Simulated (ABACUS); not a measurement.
## RbBr: band-structure run

RbBr (2 atoms in the cell), computed with Kohn-Sham DFT of a periodic cell, LDA, GBRV ultrasoft 1.5 LDA, no spin polarisation (ABACUS 3.10.1).

The structure derives from an entry of the Crystallography Open Database. It belongs to a series of runs on one base structure; here: bands on the converged density.

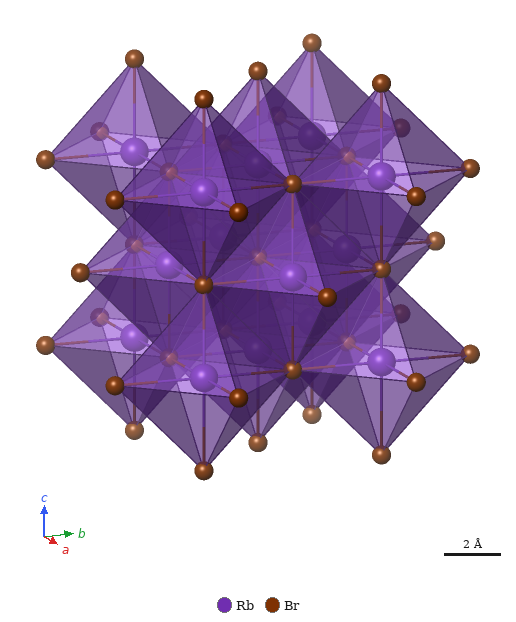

The input geometry (polyhedral view of the cell 4 times as large as that of the calculation, set on its symmetry axes, seen slightly off an axis; polyhedra are completed across the faces of the cell).

**Input file**
```
INPUT_PARAMETERS
suffix              RbBr
calculation         nscf
basis_type          pw
pseudo_dir          ./
symmetry            -1
dft_functional      pz
ecutwfc             40.0
pseudo_rcut         10
nspin               1
nbands              18
ks_solver           dav
smearing_method     fd
smearing_sigma      0.00367493
scf_thr             1e-08
scf_nmax            100
mixing_type         broyden
mixing_beta         0.7
ecutrho             320.0
init_chg            file
pw_diag_thr         1e-07
out_band            1
kpar                4
```

**File STRU**
```
ATOMIC_SPECIES
Rb 85.4678 rb_lda_v1.uspp.F.UPF
Br 79.9040 br_lda_v1.4.uspp.F.UPF

LATTICE_CONSTANT
1.8897261246

LATTICE_VECTORS
-3.4270000000 0.0000000000 3.4270000000
0.0000000000 3.4270000000 3.4270000000
-3.4270000000 3.4270000000 0.0000000000

ATOMIC_POSITIONS
Direct

Rb
0.0
1
0.0000000000 0.0000000000 0.0000000000 1 1 1

Br
0.0
1
0.5000000000 0.5000000000 0.5000000000 1 1 1
```

**File KPT**
```
K_POINTS
12
Line
0.00000000 0.00000000 0.00000000 10 // G
0.50000000 0.00000000 0.50000000 10 // X
0.50000000 0.25000000 0.75000000 10 // W
0.37500000 0.37500000 0.75000000 10 // K
0.00000000 0.00000000 0.00000000 10 // G
0.50000000 0.50000000 0.50000000 10 // L
0.62500000 0.25000000 0.62500000 10 // U
0.50000000 0.25000000 0.75000000 10 // W
0.50000000 0.50000000 0.50000000 10 // L
0.37500000 0.37500000 0.75000000 1 // K
0.62500000 0.25000000 0.62500000 10 // U
0.50000000 0.00000000 0.50000000 1 // X
```

Run on 4 threads of AMD EPYC (Zen 3), 16 GiB of memory available, shared host.

Command:
```bash
OMP_NUM_THREADS=1 mpirun -np 4 abacus > log
```

**Output**
```
ABACUS v3.10.1

               Atomic-orbital Based Ab-initio Computation at UStc

 ------------------------------------------------------------------------------------

 READING GENERAL INFORMATION
                           global_out_dir = OUT.RbBr/
                           global_in_card = INPUT
                               pseudo_dir = ./
                              orbital_dir =
                                    DSIZE = 4
                                    GSIZE = 1

 READING UNITCELL INFORMATION
                                    ntype = 2
                  lattice constant (Bohr) = 1.88973
              lattice constant (Angstrom) = 1

 READING ATOM TYPE 1
                               atom label = Rb
                      L=0, number of zeta = 1
                      L=1, number of zeta = 1
                      L=2, number of zeta = 1
             number of atom for this type = 1

 READING ATOM TYPE 2
                               atom label = Br
                      L=0, number of zeta = 1
                      L=1, number of zeta = 1
                      L=2, number of zeta = 1
             number of atom for this type = 1

                        TOTAL ATOM NUMBER = 2
DIRECT COORDINATES
    atom                   x                   y                   z     mag                  vx                  vy                  vz
taud_Rb1            0.0000000000        0.0000000000        0.0000000000  0.0000        0.0000000000        0.0000000000        0.0000000000
taud_Br1            0.5000000000        0.5000000000        0.5000000000  0.0000        0.0000000000        0.0000000000        0.0000000000

                          Volume (Bohr^3) = 543.211
                             Volume (A^3) = 80.4955

 Lattice vectors: (Cartesian coordinate: in unit of a_0)
               -3.427                  +0              +3.427
                   +0              +3.427              +3.427
               -3.427              +3.427                  +0
 Reciprocal vectors: (Cartesian coordinate: in unit of 2 pi/a_0)
              -0.1459             -0.1459             +0.1459
              +0.1459             +0.1459             +0.1459
              -0.1459             +0.1459             -0.1459
 The esolver type has been set to : ksdft_pw

                PAO radial cut off (Bohr) = 10

 Read in pseudopotential file is rb_lda_v1.uspp.F.UPF
                     pseudopotential type = US
          exchange-correlation functional = PZ
                 nonlocal core correction = 1
                        valence electrons = 9
                                     lmax = 2
                           number of zeta = 4
                     number of projectors = 6
                           L of projector = 0
                           L of projector = 0
                           L of projector = 1
                           L of projector = 1
                           L of projector = 2
                           L of projector = 2
                PAO radial cut off (Bohr) = 10

 Read in pseudopotential file is br_lda_v1.4.uspp.F.UPF
                     pseudopotential type = US
          exchange-correlation functional = PZ
                 nonlocal core correction = 1
                        valence electrons = 7
                                     lmax = 2
                           number of zeta = 2
                     number of projectors = 6
                           L of projector = 0
                           L of projector = 0
                           L of projector = 1
                           L of projector = 1
                           L of projector = 2
                           L of projector = 2
     initial pseudo atomic orbital number = 14

 SETUP THE ELECTRONS NUMBER
            electron number of element Rb = 9
      total electron number of element Rb = 9
            electron number of element Br = 7
      total electron number of element Br = 7
            AUTOSET number of electrons:  = 16
                           occupied bands = 8
                                   NBANDS = 18
                                   NLOCAL = 18

%%%%%%%%%%%%%%%%%%%%%%%%%%%%%%%%%%%%%%%%%%%%%%%%%%%%%%%%%%%%%%%%%%%%%%%%%%%%%%%%%%%%%%%%%%%%%%%%%%%%%%%%%%
 Warning: the number of valence electrons in pseudopotential > 1 for Rb: [Kr] 5s1
 Pseudopotentials with additional electrons can yield (more) accurate outcomes, but may be less efficient.
 If you're confident that your chosen pseudopotential is appropriate, you can safely ignore this warning.
%%%%%%%%%%%%%%%%%%%%%%%%%%%%%%%%%%%%%%%%%%%%%%%%%%%%%%%%%%%%%%%%%%%%%%%%%%%%%%%%%%%%%%%%%%%%%%%%%%%%%%%%%%

 SETUP THE PLANE WAVE BASIS
 energy cutoff for charge/potential (unit:Ry) = 160
            fft grid for charge/potential = [ 40, 40, 40 ]
                        fft grid division = [ 1, 1, 1 ]
        big fft grid for charge/potential = [ 54, 54, 54 ]
                                     nbxx = 157464
                                     nrxx = 64000

 SETUP PLANE WAVES FOR CHARGE/POTENTIAL
                    number of plane waves = 18499
                         number of sticks = 925

 PARALLEL PW FOR CHARGE/POTENTIAL
     PROC   COLUMNS(POT)             PW
        1            925          18499
 --------------- sum -------------------
        1            925          18499
                            number of |g| = 228
                                  max |g| = 14.3899
                                  min |g| = 0

 energy cutoff for dense charge/potential (unit:Ry) = 320
      fft grid for dense charge/potential = [ 54, 54, 54 ]
                                     nrxx = 157464

 SETUP PLANE WAVES FOR dense CHARGE/POTENTIAL
                    number of plane waves = 52345
                         number of sticks = 1843

 PARALLEL PW FOR dense CHARGE/POTENTIAL
     PROC   COLUMNS(POT)             PW
        1           1843          52345
 --------------- sum -------------------
        1           1843          52345
                            number of |g| = 456
                                  max |g| = 28.865
                                  min |g| = 0

----------- Double Check Mixing Parameters Begin ------------
mixing_type: broyden
mixing_beta: 0.7
mixing_gg0: 1
mixing_gg0_min: 0.1
mixing_ndim: 8
----------- Double Check Mixing Parameters End ------------

 SETUP K-POINTS
                                    nspin = 1
                                   nkstot = 102
K-POINTS DIRECT COORDINATES
 KPOINTS    DIRECT_X    DIRECT_Y    DIRECT_Z  WEIGHT
       1  0.00000000  0.00000000  0.00000000  1.0000
       2  0.05000000  0.00000000  0.05000000  1.0000
       3  0.10000000  0.00000000  0.10000000  1.0000
       4  0.15000000  0.00000000  0.15000000  1.0000
       5  0.20000000  0.00000000  0.20000000  1.0000
       6  0.25000000  0.00000000  0.25000000  1.0000
       7  0.30000000  0.00000000  0.30000000  1.0000
       8  0.35000000  0.00000000  0.35000000  1.0000
       9  0.40000000  0.00000000  0.40000000  1.0000
      10  0.45000000  0.00000000  0.45000000  1.0000
      11  0.50000000  0.00000000  0.50000000  1.0000
      12  0.50000000  0.02500000  0.52500000  1.0000
      13  0.50000000  0.05000000  0.55000000  1.0000
      14  0.50000000  0.07500000  0.57500000  1.0000
      15  0.50000000  0.10000000  0.60000000  1.0000
      16  0.50000000  0.12500000  0.62500000  1.0000
      17  0.50000000  0.15000000  0.65000000  1.0000
      18  0.50000000  0.17500000  0.67500000  1.0000
      19  0.50000000  0.20000000  0.70000000  1.0000
      20  0.50000000  0.22500000  0.72500000  1.0000
      21  0.50000000  0.25000000  0.75000000  1.0000
      22  0.48750000  0.26250000  0.75000000  1.0000
      23  0.47500000  0.27500000  0.75000000  1.0000
      24  0.46250000  0.28750000  0.75000000  1.0000
      25  0.45000000  0.30000000  0.75000000  1.0000
      26  0.43750000  0.31250000  0.75000000  1.0000
      27  0.42500000  0.32500000  0.75000000  1.0000
      28  0.41250000  0.33750000  0.75000000  1.0000
      29  0.40000000  0.35000000  0.75000000  1.0000
      30  0.38750000  0.36250000  0.75000000  1.0000
[... 72 further k points ...]

           k-point number in this process = 26
       minimum distributed K point number = 25

[... K-POINTS CARTESIAN COORDINATES: 26 rows ...]

[... K-POINTS DIRECT COORDINATES: 26 rows ...]

 SETUP PLANE WAVES FOR WAVE FUNCTIONS
     energy cutoff for wavefunc (unit:Ry) = 40
              fft grid for wave functions = [ 40, 40, 40 ]
                    number of plane waves = 2975
                         number of sticks = 271

 PARALLEL PW FOR WAVE FUNCTIONS
     PROC   COLUMNS(POT)             PW
        1            271           2975
 --------------- sum -------------------
        1            271           2975

 SETUP NONLOCAL PSEUDOPOTENTIALS IN PLANE WAVE BASIS
 Rb non-local projectors:
 projector 1 L=0
 projector 2 L=0
 projector 3 L=1
 projector 4 L=1
 projector 5 L=2
 projector 6 L=2
 Br non-local projectors:
 projector 1 L=0
 projector 2 L=0
 projector 3 L=1
 projector 4 L=1
 projector 5 L=2
 projector 6 L=2
      TOTAL NUMBER OF NONLOCAL PROJECTORS = 36

 Init Non-Local PseudoPotential table :
 Init Non-Local-Pseudopotential done.

                                     npwx = 2328

 Make real space PAO into reciprocal space.
       max mesh points in Pseudopotential = 703
     dq(describe PAO in reciprocal space) = 0.01
                                    max q = 763

 number of pseudo atomic orbitals for Rb is 4
WARNING: norm of atomic wavefunction # 3 of atomic type Rb is 0.995612, renormalized
WARNING: norm of atomic wavefunction # 4 of atomic type Rb is 0.976996, renormalized

 number of pseudo atomic orbitals for Br is 2
WARNING: norm of atomic wavefunction # 2 of atomic type Br is 0.999998, renormalized

 -------------------------------------------
 NONSELF-CONSISTENT
 -------------------------------------------
                                 init_chg = file
 try to read charge from file
 Read in the charge density: OUT.RbBr//RbBr-CHARGE-DENSITY.restart

 PW ALGORITHM --------------- ION=   1  ELEC=   1--------------------------------
 k(1/102) Iter steps (avg)=20 threshold=1e-07
 k(2/102) Iter steps (avg)=18 threshold=1e-07
 k(3/102) Iter steps (avg)=15 threshold=1e-07
 k(4/102) Iter steps (avg)=13 threshold=1e-07
 k(5/102) Iter steps (avg)=13 threshold=1e-07
 k(6/102) Iter steps (avg)=15 threshold=1e-07
 k(7/102) Iter steps (avg)=18 threshold=1e-07
 k(8/102) Iter steps (avg)=23 threshold=1e-07
 k(9/102) Iter steps (avg)=18 threshold=1e-07
 k(10/102) Iter steps (avg)=17 threshold=1e-07
 k(11/102) Iter steps (avg)=14 threshold=1e-07
 k(12/102) Iter steps (avg)=16 threshold=1e-07
 k(13/102) Iter steps (avg)=15 threshold=1e-07
 k(14/102) Iter steps (avg)=13 threshold=1e-07
 k(15/102) Iter steps (avg)=16 threshold=1e-07
 k(16/102) Iter steps (avg)=13 threshold=1e-07
 k(17/102) Iter steps (avg)=22 threshold=1e-07
 k(18/102) Iter steps (avg)=21 threshold=1e-07
 k(19/102) Iter steps (avg)=21 threshold=1e-07
 k(20/102) Iter steps (avg)=20 threshold=1e-07
 k(21/102) Iter steps (avg)=21 threshold=1e-07
 k(22/102) Iter steps (avg)=20 threshold=1e-07
 k(23/102) Iter steps (avg)=20 threshold=1e-07
 k(24/102) Iter steps (avg)=20 threshold=1e-07
 k(25/102) Iter steps (avg)=18 threshold=1e-07
 k(26/102) Iter steps (avg)=19 threshold=1e-07
[... levels at 26 k points of this process ...]

 Density error is 0.00000000000
                          Error Threshold = 1.00000000000e-07
----------------------------------------------------------
     Energy           Rydberg                 eV
----------------------------------------------------------
 E_KohnSham     -100.0709859430      -1361.5356133025
 E_KS(sigma->0) -100.0709859430      -1361.5356133025
 E_Harris       -100.0709859430      -1361.5356133025
 E_band         -8.1368240147        -110.7071702232
 E_one_elec     -19.2166459750       -261.4558817088
 E_Hartree      14.6834392632        199.7784402162
 E_xc           -38.9188740501       -529.5184468255
 E_Ewald        -56.6189051811       -770.3397249844
 E_entropy(-TS) 0.0000000000         0.0000000000
 E_descf        0.0000000000         0.0000000000
 E_exx          0.0000000000         0.0000000000
 E_Fermi        0.2197426985         2.9897527938
----------------------------------------------------------

 charge density convergence is achieved
 final etot is -1361.5356133 eV
 EFERMI = 2.9897527938 eV

 STATE ENERGY(eV) AND OCCUPATIONS    NSPIN == 1
 1/26 kpoint (Cartesian) = 0.0000 0.0000 0.0000 (2277 pws)
       1       -23.3675      0.0196078
       2       -11.2743      0.0196078
       3       -7.44346      0.0196078
       4       -7.44346      0.0196078
       5       -7.44346      0.0196078
       6       0.975405      0.0196078
       7       0.975405      0.0196078
       8       0.975405      0.0196078
       9        4.92445    3.07487e-19
      10        8.01661    4.26313e-46
      11        8.01661    4.26313e-46
      12        8.01661    4.26312e-46
      13        8.96542    2.44607e-54
      14        8.96542    2.44607e-54
      15        11.5102    1.92778e-76
      16        16.7483        0.00000
      17        16.7483        0.00000
      18        16.7483        0.00000

 2/26 kpoint (Cartesian) = -0.014590 0.0000 0.0000 (2301 pws)
       1       -23.3672      0.0196078
       2       -11.2756      0.0196078
       3       -7.44533      0.0196078
       4       -7.44533      0.0196078
       5       -7.43921      0.0196078
       6       0.914759      0.0196078
       7       0.969139      0.0196078
       8       0.969139      0.0196078
       9        5.01259    5.27588e-20
      10        7.93763    2.06856e-45
      11        8.08130    1.16885e-46
      12        8.08130    1.16885e-46
      13        8.98583    1.62600e-54
      14        9.04638    4.84374e-55
      15        11.6480    1.22529e-77
      16        16.1617        0.00000
      17        16.1617        0.00000
      18        16.3936        0.00000

 3/26 kpoint (Cartesian) = -0.029180 0.0000 0.0000 (2317 pws)
       1       -23.3662      0.0196078
       2       -11.2785      0.0196078
       3       -7.45078      0.0196078
       4       -7.45078      0.0196078
       5       -7.42943      0.0196078
       6       0.762232      0.0196078
       7       0.951706      0.0196078
       8       0.951706      0.0196078
       9        5.24847    4.71426e-22
      10        7.73377    1.22014e-43
      11        8.27265    2.54543e-48
      12        8.27265    2.54543e-48
      13        9.04625    4.85649e-55
      14        9.28004    4.52518e-57
      15        12.0276    6.17286e-81
      16        15.5046        0.00000
      17        15.5046        0.00000
      18        15.5868        0.00000

 4/26 kpoint (Cartesian) = -0.043770 0.0000 0.0000 (2309 pws)
       1       -23.3648      0.0196078
       2       -11.2810      0.0196078
       3       -7.45928      0.0196078
       4       -7.45928      0.0196078
       5       -7.42175      0.0196078
       6       0.580178      0.0196078
       7       0.926673      0.0196078
       8       0.926673      0.0196078
       9        5.57369    7.05752e-25
      10        7.46819    2.47309e-41
      11        8.58277    5.15352e-51
      12        8.58277    5.15350e-51
      13        9.14405    6.86806e-56
      14        9.63233    3.94195e-60
      15        12.5838    9.11010e-86
      16        14.6316        0.00000
      17        14.8676        0.00000
      18        14.8676        0.00000

 5/26 kpoint (Cartesian) = -0.058360 0.0000 0.0000 (2297 pws)
       1       -23.3630      0.0196078
       2       -11.2804      0.0196078
       3       -7.47005      0.0196078
       4       -7.47005      0.0196078
       5       -7.42539      0.0196078
       6       0.424826      0.0196078
       7       0.898547      0.0196078
       8       0.898547      0.0196078
       9        5.94018    4.62775e-28
      10        7.19072    6.35749e-39
      11        8.99943    1.23890e-54
      12        8.99943    1.23890e-54
      13        9.27447    5.05869e-57
      14        10.0287    1.42114e-63
      15        13.2619        0.00000
      16        13.6660        0.00000
      17        14.2788        0.00000
      18        14.2788        0.00000

 6/26 kpoint (Cartesian) = -0.072950 0.0000 0.0000 (2293 pws)
       1       -23.3610      0.0196078
       2       -11.2748      0.0196078
       3       -7.48203      0.0196078
       4       -7.48203      0.0196078
       5       -7.44693      0.0196078
       6       0.329705      0.0196078
       7       0.871474      0.0196078
       8       0.871474      0.0196078
       9        6.32199    2.23368e-31
      10        6.93111    1.14344e-36
      11        9.42997    2.25629e-58
      12        9.50608    4.92370e-59
      13        9.50608    4.92369e-59
      14        10.3427    2.66394e-66
      15        12.7631    2.52543e-87
      16        13.7605        0.00000
      17        13.7605        0.00000
      18        14.0220        0.00000

[... levels at 20 further k points ...]

 --------------------------------------------
 !FINAL_ETOT_IS -1361.535613302540 eV
 --------------------------------------------

 Output bands in file: OUT.RbBr/BANDS_1.dat
```

**Standard output**
```
ABACUS v3.10.1

               Atomic-orbital Based Ab-initio Computation at UStc

%%%%%%%%%%%%%%%%%%%%%%%%%%%%%%%%%%%%%%%%%%%%%%%%%%%%%%%%%%%%%%%%%%%%%%%%%%%%%%%%%%%%%%%%%%%%%%%%%%%%%%%%%
 Warning: the number of valence electrons in pseudopotential > 1 for Rb: [Kr] 5s1
 Pseudopotentials with additional electrons can yield (more) accurate outcomes, but may be less efficient.
 If you're confident that your chosen pseudopotential is appropriate, you can safely ignore this warning.
%%%%%%%%%%%%%%%%%%%%%%%%%%%%%%%%%%%%%%%%%%%%%%%%%%%%%%%%%%%%%%%%%%%%%%%%%%%%%%%%%%%%%%%%%%%%%%%%%%%%%%%%%

 UNIFORM GRID DIM        : 40 * 40 * 40
 UNIFORM GRID DIM(BIG)   : 54 * 54 * 54
 UNIFORM GRID DIM(DENSE) : 54 * 54 * 54
 ---------------------------------------------------------
 ---------------------------------------------------------
 SPIN    KPOINTS         PROCESSORS  THREADS
 1       102             4           4
 ---------------------------------------------------------
 Use plane wave basis
 ---------------------------------------------------------
 ELEMENT NATOM       XC
 Rb      1
 Br      1
 ---------------------------------------------------------
 Initial plane wave basis and FFT box
 ---------------------------------------------------------
 -------------------------------------------
 NONSELF-CONSISTENT :
 -------------------------------------------
 START CHARGE      : file
 ITER       ETOT/eV          EDIFF/eV         DRHO     TIME/s
 DA1     -1.36153561e+03   0.00000000e+00   0.0000e+00  10.52
```

**Summary**

| quantity | value |
| --- | --- |
| outcome | converged |
| space group (tolerance 0.01 Å) | Fm-3m (225) |
| electrons treated | 16 |
| Fermi energy of the self-consistent step | 2.990 eV |
| gap on the band path | 3.95 eV |
| wall time | 19 s (CPU time 71 s) |
| peak memory | 1 GiB |
